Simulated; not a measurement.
**Single-point calculation of MoSe2**

The run: single-point calculation of MoSe2 (R3m, 6 atoms in the cell). Method and program: DFT PBE+U, spin-orbit coupling, plane waves, PAW, Ueff = 7 eV on Mo atom 1 d; Ueff = 7 eV on Mo atom 4 d.

The structure derives from an entry of the Crystallography Open Database. The run did not end well. It belongs to a series of runs on one base structure; here: random orbitals: pairs, high filling. Figures and captions count atoms from 1; the log counts them from 0 in places.

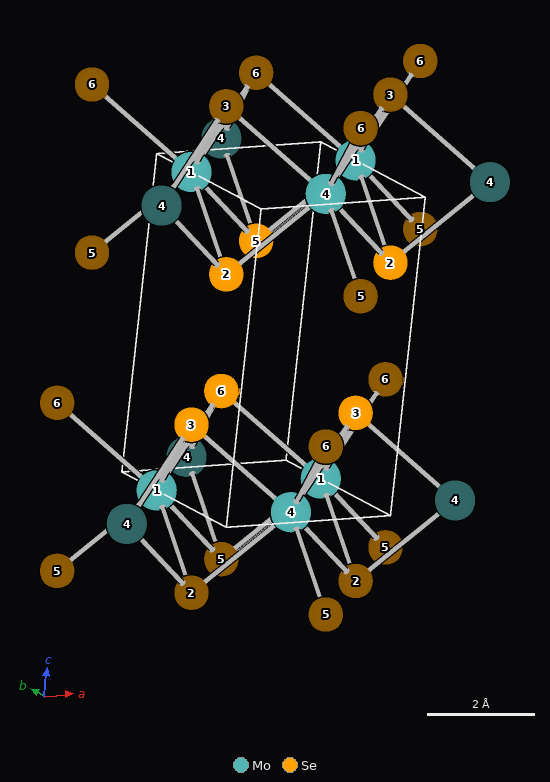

*The input geometry (ball-and-stick view of the reduced cell, seen slightly off an axis; neighbours outside the cell are drawn fainter; atoms are numbered from 1 in the order of the input).*

### Input
```yaml
crystal:
  lattice:
    - [1.64600053, 0.95031885, 6.46399837]
    - [-1.64600053, -0.95031885, 12.92799674]
    - [0.0, -3.8012754, 12.92799674]
  atoms:
    - { symbol: Mo, position: [0.6667, 0.6667, 0.0], spin: 2.0, spin_axis: [0.57735, 0.57735, 0.57735] }
    - { symbol: Se, position: [0.2503666667, 0.2503666667, 0.0] }
    - { symbol: Se, position: [0.4167, 0.4167, 0.0] }
    - { symbol: Mo, position: [0.6667, 0.6667, 0.5], spin: 2.0, spin_axis: [-0.57735, -0.57735, -0.57735] }
    - { symbol: Se, position: [0.2503666667, 0.2503666667, 0.5] }
    - { symbol: Se, position: [0.4167, 0.4167, 0.5] }
basis:
  ecutwfc: 420
  ecutrho_ratio: 4
kpoints:
  mp_grid: { grid: [7, 7, 7] }
hamiltonian:
  xc: pbe
  hubbard:
    sites:
      - { site: 0, l: d, u_eff: 7.0, starting_ns: [{ occupation_matrix: s0 }] }
      - { site: 3, l: d, u_eff: 7.0, starting_ns: [{ occupation_matrix: s3 }] }
    occupation_matrices:
      s0:
        spinor_matrix:
          - [[0.76924, 0.0], [0.0, 0.0], [0.0, 0.0], [0.0, 0.0], [0.0, 0.0], [0.27424, -0.27424], [0.0, 0.0], [0.0, 0.0], [0.0, 0.0], [0.0, 0.0]]
          - [[0.0, 0.0], [0.39462, 0.0], [0.0, 0.0], [0.0, 0.0], [0.0, 0.37462], [0.0, 0.0], [0.13712, -0.13712], [0.0, 0.0], [0.0, 0.0], [0.13712, 0.13712]]
          - [[0.0, 0.0], [0.0, 0.0], [0.02, 0.0], [0.0, 0.0], [0.0, 0.0], [0.0, 0.0], [0.0, 0.0], [0.0, 0.0], [0.0, 0.0], [0.0, 0.0]]
          - [[0.0, 0.0], [0.0, 0.0], [0.0, 0.0], [0.02, 0.0], [0.0, 0.0], [0.0, 0.0], [0.0, 0.0], [0.0, 0.0], [0.0, 0.0], [0.0, 0.0]]
          - [[0.0, 0.0], [0.0, -0.37462], [0.0, 0.0], [0.0, 0.0], [0.39462, 0.0], [0.0, 0.0], [-0.13712, -0.13712], [0.0, 0.0], [0.0, 0.0], [0.13712, -0.13712]]
          - [[0.27424, 0.27424], [0.0, 0.0], [0.0, 0.0], [0.0, 0.0], [0.0, 0.0], [0.22076, 0.0], [0.0, 0.0], [0.0, 0.0], [0.0, 0.0], [0.0, 0.0]]
          - [[0.0, 0.0], [0.13712, 0.13712], [0.0, 0.0], [0.0, 0.0], [-0.13712, 0.13712], [0.0, 0.0], [0.12038, 0.0], [0.0, 0.0], [0.0, 0.0], [0.0, 0.10038]]
          - [[0.0, 0.0], [0.0, 0.0], [0.0, 0.0], [0.0, 0.0], [0.0, 0.0], [0.0, 0.0], [0.0, 0.0], [0.02, 0.0], [0.0, 0.0], [0.0, 0.0]]
          - [[0.0, 0.0], [0.0, 0.0], [0.0, 0.0], [0.0, 0.0], [0.0, 0.0], [0.0, 0.0], [0.0, 0.0], [0.0, 0.0], [0.02, 0.0], [0.0, 0.0]]
          - [[0.0, 0.0], [0.13712, -0.13712], [0.0, 0.0], [0.0, 0.0], [0.13712, 0.13712], [0.0, 0.0], [0.0, -0.10038], [0.0, 0.0], [0.0, 0.0], [0.12038, 0.0]]
      s3:
        spinor_matrix:
          - [[0.02, 0.0], [0.0, 0.0], [0.0, 0.0], [0.0, 0.0], [0.0, 0.0], [0.0, 0.0], [0.0, 0.0], [0.0, 0.0], [0.0, 0.0], [0.0, 0.0]]
          - [[0.0, 0.0], [0.06985, 0.0], [0.0, -0.08673], [0.0, 0.0], [0.0, 0.0], [0.0, 0.0], [-0.06809, 0.06809], [0.11848, 0.11848], [0.0, 0.0], [0.0, 0.0]]
          - [[0.0, 0.0], [0.0, 0.08673], [0.17091, 0.0], [0.0, 0.0], [0.0, 0.0], [0.0, 0.0], [-0.11848, -0.11848], [-0.20615, 0.20615], [0.0, 0.0], [0.0, 0.0]]
          - [[0.0, 0.0], [0.0, 0.0], [0.0, 0.0], [0.12038, 0.0], [-0.10038, 0.0], [0.0, 0.0], [0.0, 0.0], [0.0, 0.0], [-0.13712, 0.13712], [0.13712, -0.13712]]
          - [[0.0, 0.0], [0.0, 0.0], [0.0, 0.0], [-0.10038, 0.0], [0.12038, 0.0], [0.0, 0.0], [0.0, 0.0], [0.0, 0.0], [0.13712, -0.13712], [-0.13712, 0.13712]]
          - [[0.0, 0.0], [0.0, 0.0], [0.0, 0.0], [0.0, 0.0], [0.0, 0.0], [0.02, 0.0], [0.0, 0.0], [0.0, 0.0], [0.0, 0.0], [0.0, 0.0]]
          - [[0.0, 0.0], [-0.06809, -0.06809], [-0.11848, 0.11848], [0.0, 0.0], [0.0, 0.0], [0.0, 0.0], [0.20603, 0.0], [0.0, -0.32369], [0.0, 0.0], [0.0, 0.0]]
          - [[0.0, 0.0], [0.11848, -0.11848], [-0.20615, -0.20615], [0.0, 0.0], [0.0, 0.0], [0.0, 0.0], [0.0, 0.32369], [0.58321, 0.0], [0.0, 0.0], [0.0, 0.0]]
          - [[0.0, 0.0], [0.0, 0.0], [0.0, 0.0], [-0.13712, -0.13712], [0.13712, 0.13712], [0.0, 0.0], [0.0, 0.0], [0.0, 0.0], [0.39462, 0.0], [-0.37462, 0.0]]
          - [[0.0, 0.0], [0.0, 0.0], [0.0, 0.0], [0.13712, 0.13712], [-0.13712, -0.13712], [0.0, 0.0], [0.0, 0.0], [0.0, 0.0], [-0.37462, 0.0], [0.39462, 0.0]]
    ns_hold: { iters: 12 }
scf:
  occupations: { method: gaussian, width: 0.05 }
  lower_state_search: "off"
  max_iter: 150
output:
  forces: true
  stress: true
  eigenvalues: true
  populations: true
  hubbard: { sites: [{ site: 0, l: d }, { site: 3, l: d }] }
magnetization:
  noncollinear: true
  spin_orbit: true
```

Hardware: 8 threads of Arm Neoverse N1, 16 GiB of memory available, shared host.

Launched with:
```bash
dft run input.yaml --threads 8 --pin off --max-ram 12288MiB --backend cpu --events-out ev --progress --plain --runs-dir out
```

### What the program printed
```
Warning: crystal.symmetry: narrowed to the stabiliser of the occupation matrices — unitary ops 1 → 1, anti-unitary 1 → 0; lowered by the specified shells (site 0, l: d), (site 3, l: d); largest admitted image defect 2.2e-16, smallest excluded 7.5e-1 — at a splitting's scale: the group the occupation matrices' own texture admits
Warning: output.stress: scf.convergence.dr2_threshold = 1e-7 eV (the SCF's general default) is looser than the 6e-10 eV advised for a printed stress (1e-10 eV for each atom of the cell: 6). What an SCF threshold leaves in a stress goes as its square root, and in the free energy as the threshold itself, and one threshold admits the most on a small cell: of the crystals measured, under no hybrid functional and no lock of the moments, on runs that ended without the residual-converged pass, on stresses that held no estimate of that error, the worst erred by over 100 MPa in a component at 1e-7 eV an atom and by under 5 at 1e-10. Set scf.convergence.dr2_threshold to 6e-10 eV or tighter. The threshold is an SCF's pass mark: one that does not reach it within its budget of iterations ends unconverged, or closes short of it on a stop that the run arms, and scf.convergence.dr2_threshold's page says what that costs each kind of run
basis.fft_grid_basis auto: the FFT boxes are laid along the combinations [[1, 0, 0], [0, 1, -1], [-2, 1, 0]] of the cell's own vectors, 6.738, 3.292 and 5.702 Å long. The dense box has 48×24×40 points. Along the cell's own vectors, as sized, it would have 48×90×96, 9.00 times as many. basis.fft_grid_basis: typed keeps the cell's own vectors: state it where this run's energies or levels are differenced outside the engine with another run's, or held beside a run that keeps those vectors.
Mo: projections on atomic orbitals take those of the free atom [Ar 3d10] 4s2 4p6 4d5 5s1, of charge +0.00 (hamiltonian.pseudopotentials.projection_atoms); the dataset's partial waves leave at most 3.4e-8 of an orbital's norm unspanned inside its sphere
Se: projections on atomic orbitals take those of the free atom [Ar] 3d10 4s2 4p4, of charge +0.00 (hamiltonian.pseudopotentials.projection_atoms); the dataset's partial waves leave at most 1.8e-9 of an orbital's norm unspanned inside its sphere
Engine: dft, aarch64-unknown-linux-gnu
Pseudopotentials: kind: paw_fr
Pseudopotential: Mo, paw_fr, valence charge 14, recommended cutoff 420 eV (normal), Mo.paw#standard-fr
Pseudopotential: Se, paw_fr, valence charge 16, recommended cutoff 420 eV (normal), Se.paw#standard-fr
Functional definition: PBE
  parameter kappa = 0.804
  parameter beta = 0.06672455060314922
  exchange = pbe_x(kappa = kappa, mu = beta*pi^2/3)
  correlation = pbe_c(beta = beta)
Crystal: 6 atoms, lattice volume = 121.334 Å³
Basis set: ecut = 420 eV, 2371 PW (Γ), FFT grids on a1, a2−a3, −2a1+a2, exchange–correlation on 96×48×80 points (8 copies of the dense FFT grid, shifted against one another)
Bands: 112, of which v1, the nominal top of the filled ones, is band 92 counted from 1 (91 counted from 0)
Symmetry: 1 space group operations
k-points: 343
Projection manifold: j_resolved (fully-relativistic pseudo-atomic orbitals)
Non-local potential: Mo, projectors of the file, l = 0: 3, l = 1: 4, l = 2: 4, l = 3: 2
Non-local potential: Se, projectors of the file, l = 0: 2, l = 1: 4, l = 2: 6, l = 3: 2
PAW form: soft (Blöchl's): semilocal exchange-correlation on the pseudo side does not see the compensation charge
PAW one-centre angular grid: Mo, 590 points (default); XC on 64 Gauss nodes
PAW one-centre angular grid: Se, 590 points (default); XC on 96 Gauss nodes
Initial density: superposition of atomic densities (chi_scale 0.1, normalization cell)
Starting moments: Σ|m| = 4 μB on 2 of 6 sites
Initial wavefunctions: pseudopotential atomic-orbital guess
Functional: x = pbe(κ = 0.804, μ = 0.2195149727645171), c = pbe(β = 0.06672455060314922)
SCF iter   1: F=—  HF=-31774.638811 eV  |F-HF|=—  |Δ(HF+E_count)|=         —  Δρ=1.07e-1  dr2=2.82e1  dr2_m=1.03e0  ethr=3.10e-3  |M|=9.23e-3 ∫|m|=3.38e0 μB  |m|>n=0.0e0 m-floor=0.0e0 τ_xc=1.6e-15 mc-row=0.0e0  β_m=0.30  ⟨swp⟩=5.8  Hψ=163071  notcnv=0  defer=1507
preconditioner: auto → Kerker (q_TF=auto, 2.605 Å⁻¹)  [metal: Δε(μ)=0.006 eV  Ē_g=10.546 eV  σ=0.050 eV  W_gap=0.07  n_scr=38 (ndim 8)  ℏωp=20.2 eV  f_vac=0.029  D(μ)=1.31/eV (n_scr^D=6)]
spin=Noncollinear: Kerker preconditioning applied to the charge; magnetization (m_x, m_y, m_z) channels mix plain (no charge-response kernel on spin).
SCF iter   2: F=—  HF=-31770.935909 eV  |F-HF|=—  |Δ(HF+E_count)|=    3.70e0  Δρ=6.72e-2  dr2=1.04e1  dr2_m=4.79e-1  ethr=3.10e-3  |M|=9.30e-2 ∫|m|=3.53e0 μB  |m|>n=0.0e0 m-floor=0.0e0 τ_xc=1.5e-3 mc-row=0.0e0  β_m=0.30  ⟨swp⟩=2.9  Hψ=61525  notcnv=0  defer=4789
SCF iter   3: F=—  HF=-31769.128719 eV  |F-HF|=—  |Δ(HF+E_count)|=    1.81e0  Δρ=2.24e-2  dr2=7.06e-1  dr2_m=1.87e-1  ethr=3.10e-3  |M|=2.27e-1 ∫|m|=3.80e0 μB  |m|>n=0.0e0 m-floor=0.0e0 τ_xc=2.4e-3 mc-row=0.0e0  β_m=0.30  ⟨swp⟩=4.1  Hψ=72572  notcnv=0  defer=4782
SCF iter   4: F=—  HF=-31769.195230 eV  |F-HF|=—  |Δ(HF+E_count)|=   6.65e-2  Δρ=1.72e-2  dr2=5.09e-1  dr2_m=1.15e-1  ethr=7.67e-4  |M|=1.56e-1 ∫|m|=3.75e0 μB  |m|>n=0.0e0 m-floor=0.0e0 τ_xc=3.3e-3 mc-row=0.0e0  β_m=0.30  ⟨swp⟩=3.0  Hψ=63918  notcnv=0  defer=4906
SCF iter   5: F=—  HF=-31769.163181 eV  |F-HF|=—  |Δ(HF+E_count)|=   3.20e-2  Δρ=8.23e-3  dr2=7.63e-2  dr2_m=5.64e-2  ethr=5.53e-4  |M|=1.93e-1 ∫|m|=3.83e0 μB  |m|>n=0.0e0 m-floor=0.0e0 τ_xc=4.6e-3 mc-row=0.0e0  β_m=1.00  ⟨swp⟩=3.1  Hψ=49444  notcnv=0  defer=4904
SCF iter   6: F=—  HF=-31769.201425 eV  |F-HF|=—  |Δ(HF+E_count)|=   3.82e-2  Δρ=2.14e-3  dr2=6.58e-3  dr2_m=2.04e-3  ethr=8.29e-5  |M|=1.59e-1 ∫|m|=3.91e0 μB  |m|>n=0.0e0 m-floor=0.0e0 τ_xc=1.2e-2 mc-row=0.0e0  β_m=1.00  ⟨swp⟩=2.2  Hψ=77795  notcnv=0  defer=4881
SCF iter   7: F=—  HF=-31769.204092 eV  |F-HF|=—  |Δ(HF+E_count)|=   2.67e-3  Δρ=1.56e-3  dr2=8.33e-3  dr2_m=4.01e-4  ethr=7.15e-6  |M|=1.51e-1 ∫|m|=3.95e0 μB  |m|>n=0.0e0 m-floor=0.0e0 τ_xc=1.1e-2 mc-row=0.0e0  β_m=1.00  ⟨swp⟩=2.1  Hψ=66414  notcnv=0  defer=4881
SCF iter   8: F=—  HF=-31769.202800 eV  |F-HF|=—  |Δ(HF+E_count)|=   1.29e-3  Δρ=7.32e-4  dr2=6.22e-4  dr2_m=1.51e-4  ethr=7.15e-6  |M|=1.42e-1 ∫|m|=3.95e0 μB  |m|>n=0.0e0 m-floor=0.0e0 τ_xc=1.0e-2 mc-row=0.0e0  β_m=0.30  ⟨swp⟩=2.0  Hψ=43195  notcnv=0  defer=4881
Mixer restart at iter 8: flushing history
spin-set hold released at iteration 8 (site moments contracting): the magnetisation degrees of freedom join the quasi-Newton model from the next iteration; the mixer history was flushed
SCF iter   9: F=—  HF=-31769.202066 eV  |F-HF|=—  |Δ(HF+E_count)|=   7.35e-4  Δρ=5.38e-4  dr2=4.19e-4  dr2_m=9.04e-5  ethr=6.76e-7  |M|=1.40e-1 ∫|m|=3.95e0 μB  |m|>n=0.0e0 m-floor=0.0e0 τ_xc=9.7e-3 mc-row=0.0e0  β_m=0.53  ⟨swp⟩=2.0  Hψ=63713  notcnv=0  defer=4881
SCF iter  10: F=—  HF=-31769.202003 eV  |F-HF|=—  |Δ(HF+E_count)|=   6.25e-5  Δρ=2.14e-4  dr2=2.02e-4  dr2_m=1.64e-5  ethr=4.55e-7  |M|=1.37e-1 ∫|m|=3.95e0 μB  |m|>n=0.0e0 m-floor=0.0e0 τ_xc=9.4e-3 mc-row=0.0e0  β_m=0.64  ⟨swp⟩=2.0  Hψ=65150  notcnv=0  defer=4881
SCF iter  11: F=—  HF=-31769.202067 eV  |F-HF|=—  |Δ(HF+E_count)|=   6.35e-5  Δρ=1.36e-4  dr2=9.26e-5  dr2_m=4.45e-6  ethr=2.20e-7  |M|=1.36e-1 ∫|m|=3.95e0 μB  |m|>n=0.0e0 m-floor=0.0e0 τ_xc=9.9e-3 mc-row=0.0e0  β_m=0.82  ⟨swp⟩=2.0  Hψ=42695  notcnv=0  defer=4881
SCF iter  12: F=—  HF=-31769.202072 eV  |F-HF|=—  |Δ(HF+E_count)|=   5.37e-6  Δρ=7.13e-5  dr2=3.36e-5  dr2_m=3.05e-7  ethr=1.01e-7  |M|=1.35e-1 ∫|m|=3.95e0 μB  |m|>n=0.0e0 m-floor=0.0e0 τ_xc=1.0e-2 mc-row=0.0e0  β_m=0.91  ⟨swp⟩=2.0  Hψ=46984  notcnv=0  defer=4881
```

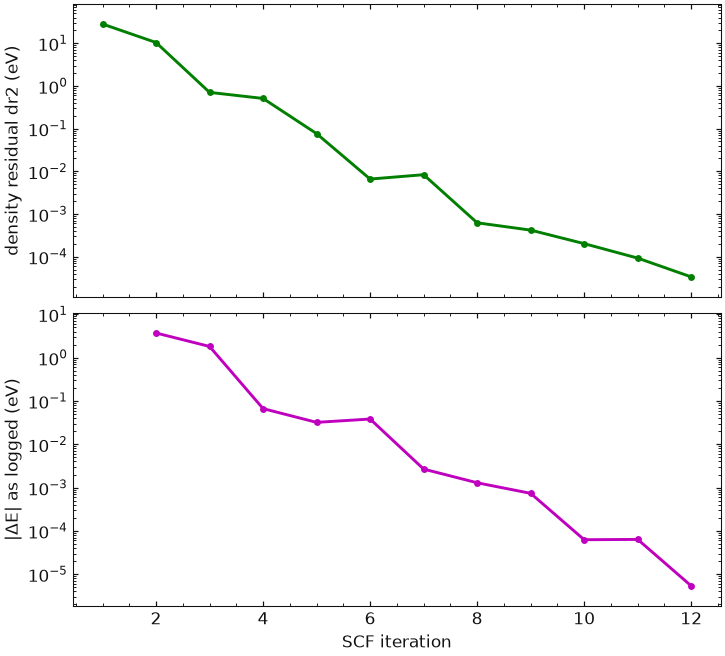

*Convergence of the self-consistent field: density residual dr2 and size of the energy change against the SCF iteration.*

The run ended after 12 iterations.

```
Error: SIGTERM received: cancelled by the caller after 12 completed SCF iterations
```

### What the run reported

| quantity | value |
| --- | --- |
| outcome | stopped at the time limit |
| space group (tolerance 0.01 Å) | R3m (160) |
| wall time | 7.1 min (CPU time 57 min) |
| peak memory | 9.9 GiB |

### Diagnosis

The run was cut off by its time limit, so the output is incomplete. The program warns: the SCF threshold is looser than advised for the printed stress; the occupation matrices lower the symmetry.
